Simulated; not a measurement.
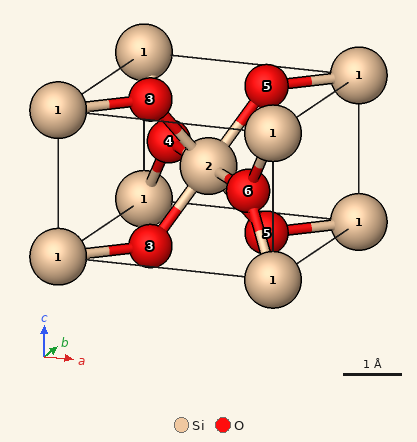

Figure 1. The structure as given in the input (ball-and-stick view of the cell of the calculation, seen slightly off an axis; atoms are numbered from 1 in the order of the input). Near neighbours in the crystal (not all of them lie inside the picture): Si has 6 O at 1.73 to 1.76 Å; O has 3 Si at 1.73 to 1.76 Å.

# Run report: SiO$_{2}$, band-structure calculation

System: SiO$_{2}$ (P4₂/mnm, 6 atoms in the cell).
Method: DFT, PBE, all-electron LAPW, scalar-relativistic, no spin polarisation.

The structure derives from an entry of the Crystallography Open Database. It belongs to a series of runs on one base structure; here: equal xx and yy strain of -3 %. Figures and captions count atoms from 1; the log counts them from 0 in places.

The program's output:
```
LAPW: plane waves up to 11.139 Å⁻¹, error target 1.0e-3 eV per atom; small_component_spin mean_spin; O in spheres of 0.844 Å, 8 of its electrons in bands, Dirac shells []; Si in spheres of 0.891 Å, 12 of its electrons in bands, Dirac shells [] (how accurate: hamiltonian.pseudopotentials.lapw.basis_error, Limitations)
Engine: dft, x86_64-unknown-linux-gnu
Pseudopotentials: kind: all_electron
Pseudopotential: Si, LAPW, valence charge 12, lapw/all_electron/scalar/gaussian/Si, Koelling and Harmon's equation, gaussian nucleus
Pseudopotential: O, LAPW, valence charge 8, lapw/all_electron/scalar/gaussian/O, Koelling and Harmon's equation, gaussian nucleus
Functional definition: PBE
  parameter kappa = 0.804
  parameter beta = 0.06672455060314922
  exchange = pbe_x(kappa = kappa, mu = beta*pi^2/3)
  correlation = pbe_c(beta = beta)
Crystal: 6 atoms, lattice volume = 43.860 Å³
Basis set: ecut = 472.7054028808228 eV, 1017 PW (Γ), exchange–correlation at level 2
Bands: 34, of which v1, the nominal top of the filled ones, is band 28 counted from 1 (27 counted from 0)
Symmetry: 16 space group operations
Space group: P42/mnm (ITA 136), of the structure as read, at distance tolerance 3.5e-5 Å
k-points: 50 of 324
Non-local potential: Si, projectors of the file, none
Non-local potential: O, projectors of the file, none
Initial density: superposition of atomic densities (chi_scale 0.1, normalization cell, long waves kept (reshape's long-wave potential 0.00 eV rms))
Initial wavefunctions: plane waves of lowest kinetic energy (no species holds an atomic orbital)
Functional: x = pbe(κ = 0.804, μ = 0.2195149727645171), c = pbe(β = 0.06672455060314922)
iter 1 solved again at ethr=1.51e-2 eV; its pass at ethr=1.00e-1 eV (dr2=8.47e0 eV) is discarded
SCF iter   1: F=—  HF=-23988.062276 eV  |F-HF|=—  |Δ(HF+E_count)|=         —  Δρ=1.59e-1  dr2=8.47e0  ethr=1.51e-2  ⟨swp⟩=2.0  Hψ=11744  notcnv=0
preconditioner: auto → Resta (q_TF=auto, 2.842 Å⁻¹)  ε∞=3.3  [insulator: Δε(μ)=8.256 eV  Ē_g=20.878 eV  σ=0.030 eV  W_gap=1.00  n_scr=18 (ndim 8)  ℏωp=31.7 eV  f_vac=0.000  D(μ)=0.00/eV (n_scr^D=0)  ε∞_Penn≈3.3]
iter 2 solved again at ethr=8.56e-4 eV; its pass at ethr=1.51e-2 eV (dr2=4.80e-1 eV) is discarded
SCF iter   2: F=—  HF=-23983.213088 eV  |F-HF|=—  |Δ(HF+E_count)|=    4.85e0  Δρ=4.15e-2  dr2=4.80e-1  ethr=8.56e-4  ⟨swp⟩=2.2  Hψ=8869  notcnv=0  defer=1
SCF iter   3: F=—  HF=-23983.232615 eV  |F-HF|=—  |Δ(HF+E_count)|=         —  Δρ=2.92e-2  dr2=2.72e-1  ethr=8.56e-4  ⟨swp⟩=2.0  Hψ=5150  notcnv=0
the basis was enlarged: its passes take 589.9 KiB over the memory plan, 2 of 2 planned eigensolver slots
SCF iter   4: F=—  HF=-23983.265420 eV  |F-HF|=—  |Δ(HF+E_count)|=   3.28e-2  Δρ=2.27e-3  dr2=1.26e-3  ethr=4.86e-4  ⟨swp⟩=2.4  Hψ=5159  notcnv=0  defer=2
SCF iter   5: F=—  HF=-23983.266560 eV  |F-HF|=—  |Δ(HF+E_count)|=   1.14e-3  Δρ=3.38e-4  dr2=4.49e-5  ethr=2.25e-6  ⟨swp⟩=3.0  Hψ=5741  notcnv=0
SCF iter   6: F=—  HF=-23983.266607 eV  |F-HF|=—  |Δ(HF+E_count)|=   4.62e-5  Δρ=9.57e-5  dr2=3.41e-6  ethr=8.02e-8  ⟨swp⟩=3.0  Hψ=5334  notcnv=0
SCF iter   7: F=—  HF=-23983.266607 eV  |F-HF|=—  |Δ(HF+E_count)|=   4.10e-7  Δρ=1.28e-5  dr2=6.25e-8  ethr=6.10e-9  ⟨swp⟩=3.0  Hψ=5568  notcnv=0
SCF iter   8: F=-23983.266607 eV  HF=-23983.266607 eV  |F-HF|=1.60e-9  |Δ(HF+E_count)|=   1.41e-7  Δρ=5.08e-6  dr2=9.24e-9  ethr=1.12e-10  ⟨swp⟩=3.0  Hψ=5400  notcnv=0
SCF 1 converged in 8 iterations: F = -23983.266607 eV  dr2 = 9.24e-9
NSCF: frozen V_eff on 41 k-points
SCF converged after 8 iterations
Free energy (F): -23983.266607 eV
Harris-Foulkes:  -23983.266607 eV  (|F-HF|=1.60e-9)
Internal energy: -23983.266607 eV  (E = F + TS)
E sigma→0 (E₀):  -23983.266607 eV
Fermi energy:    16.030253 eV
--- Per-component energies (eV) ---
  E_band       = -5219.388801
  E_kinetic    = 24038.916428
  E_xc         = -2084.319416
  E_electrostatic = -45937.863619  (all electrons and nuclei)
  E_smearing   = -0.000000  (= −TS)
  E_closure    = 0.000000  (closes the sum)
  E_atoms      = -23937.327779  (free atoms, spherical and without spin; not in F)
  Σ components = -23983.266607   (vs F -23983.266607, Δ=0.00e0)
  Basis errors (estimates in eV, not in F): energy 4.9e-4 per atom: plane waves 4.5e-4 (2.6e-4 summed), levels above the bands 2.5e-140, relativity 1.2e-7, radial functions 4.4e-5, core shells 9.3e-12; eigenvalues (radial functions only) 3.1e-6; not estimated: angular momenta, meshes, grids; target (lapw.basis_error) 1.0e-3; muffin-tin radii O 0.844 Å, Si 0.891 Å
--- Forces (eV/Å), atoms counted from 1 ---
  atom   1  Si     0.00000000    -0.00000000     0.00000000
  atom   2  Si     0.00000000     0.00000000     0.00000000
  atom   3  O     -0.55341095    -0.55341095     0.00000000
  atom   4  O      0.55341095    -0.55341095     0.00000000
  atom   5  O      0.55341095     0.55341095     0.00000000
  atom   6  O     -0.55341095     0.55341095     0.00000000
  max |Σ_I F_I| component: 0.00e0 eV/Å
--- Stress (GPa, compression-positive) ---
       36.382534       0.000000       0.000000
        0.000000      36.382534       0.000000
        0.000000       0.000000      26.000178
  P = ⅓ Tr σ = 32.9217 GPa (329.217 kbar)
--- Band table (eV; the first three rows and the last of 50) ---
  k-point 0: bands = ["-492.0835", "-492.0835", "-492.0835", "-492.0835", "-121.1852", "-121.1851", "-77.2539", "-77.2539", "-77.2524", "-77.2520", "-77.2452", "-77.2452", "-10.3858", "-6.3525", "-6.3525", "-6.0892", "1.6167", "6.0636", "6.2320", "6.2320", "6.7935", "7.4224", "9.3394", "9.3394", "10.0831", "11.9370", "11.9370", "12.7960", "19.2645", "19.4180", "21.4197", "21.4197", "24.2998", "24.6831"]
  k-point 1: bands = ["-492.0835", "-492.0835", "-492.0835", "-492.0835", "-121.1851", "-121.1850", "-77.2538", "-77.2538", "-77.2533", "-77.2529", "-77.2451", "-77.2451", "-10.2174", "-6.2696", "-6.2696", "-6.0866", "1.6628", "6.2477", "6.3691", "6.3691", "6.3876", "7.1593", "8.7961", "8.7961", "9.5605", "11.7965", "11.7965", "12.6149", "20.0296", "20.1793", "22.1599", "22.1599", "23.4625", "25.6688"]
  k-point 2: bands = ["-492.0835", "-492.0835", "-492.0835", "-492.0835", "-121.1849", "-121.1848", "-77.2555", "-77.2552", "-77.2536", "-77.2536", "-77.2450", "-77.2450", "-9.7279", "-6.1517", "-6.0485", "-6.0485", "1.7660", "5.7128", "6.2732", "6.7554", "6.7554", "6.7882", "7.6117", "7.6117", "8.5586", "11.3636", "11.3636", "12.0581", "21.1572", "22.2702", "23.1121", "23.8839", "23.8839", "26.8255"]
  k-point 49: bands = ["-492.0835", "-492.0835", "-492.0835", "-492.0835", "-121.1845", "-121.1845", "-77.2594", "-77.2594", "-77.2532", "-77.2532", "-77.2447", "-77.2447", "-7.1881", "-7.1881", "-5.8825", "-5.8825", "1.6446", "1.6446", "4.2089", "4.2089", "8.1689", "8.1689", "8.2302", "8.2302", "11.0163", "11.0163", "11.1242", "11.1242", "21.0247", "21.0247", "24.3587", "24.3587", "25.0800", "25.0800"]
```

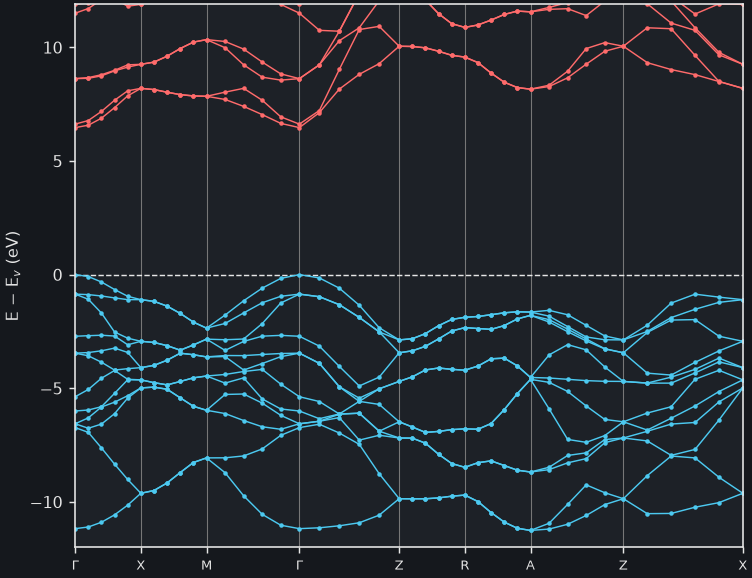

Figure 2. Band structure along Γ–X–M–Γ–Z–R–A–Z–X, with energies from the valence-band top. There is a gap of 6.47 eV on this path, direct, at Γ.

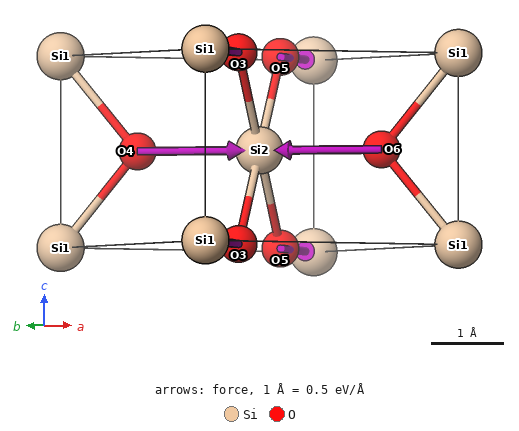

Figure 3. Forces on the atoms as pink arrows (ball-and-stick view of the cell of the calculation, seen at an oblique angle; atoms are numbered from 1 in the order of the input). The largest act on all 4 O atoms (0.78 eV/Å). The geometry is not a stationary point of this energy.

This output came from the following input.

The input:
```yaml
crystal:
  lattice:
    - [4.054697, 0.0, 0.0]
    - [0.0, 4.054697, 0.0]
    - [0.0, 0.0, 2.6678]
  atoms:
    - { symbol: Si, position: [0.0, 0.0, 0.0] }
    - { symbol: Si, position: [0.5, 0.5, 0.5] }
    - { symbol: O, position: [0.3067, 0.3067, 0.0] }
    - { symbol: O, position: [0.1933, 0.8067, 0.5] }
    - { symbol: O, position: [0.6933, 0.6933, 0.0] }
    - { symbol: O, position: [0.8067, 0.1933, 0.5] }
kpoints:
  mp_grid: { grid: [6, 6, 9] }
  band_path:
    path:
      - [0.0, 0.0, 0.0]
      - [0.0, 0.5, 0.0]
      - [0.5, 0.5, 0.0]
      - [0.0, 0.0, 0.0]
      - [0.0, 0.0, 0.5]
      - [0.0, 0.5, 0.5]
      - [0.5, 0.5, 0.5]
      - [0.0, 0.0, 0.5]
      - [0.0, 0.5, 0.0]
    npoints: 5
scf:
  occupations: { method: fermi_dirac, width: 0.03 }
hamiltonian:
  xc: pbe
  pseudopotentials: { kind: all_electron, lapw: { basis_error: 0.001 } }
output:
  forces: true
  stress: true
  eigenvalues: true
```

Run as:
```bash
dft run input.yaml --threads 2 --pin off --max-ram 6144MiB --backend cpu --events-out ev --progress --plain --runs-dir out
```

Summary:

| quantity | value |
| --- | --- |
| outcome | converged |
| space group (tolerance 0.01 Å) | P4₂/mnm (136) |
| electrons in bands | 56 |
| free energy | −23983.2666 eV |
| Fermi energy | 16.030 eV |
| gap on the k-point mesh | 6.47 eV |
| pressure | 32.92 GPa |
| largest force (length of the vector) | 0.783 eV/Å |
| hardware | 2 threads of Intel Xeon (Granite Rapids), 64 GiB of memory available, shared host |
| wall time | 21 s (CPU time 38 s) |
| peak memory | 0.61 GiB |

The cell is under a pressure of 33 GPa at this level, so it is not at its volume of zero pressure.
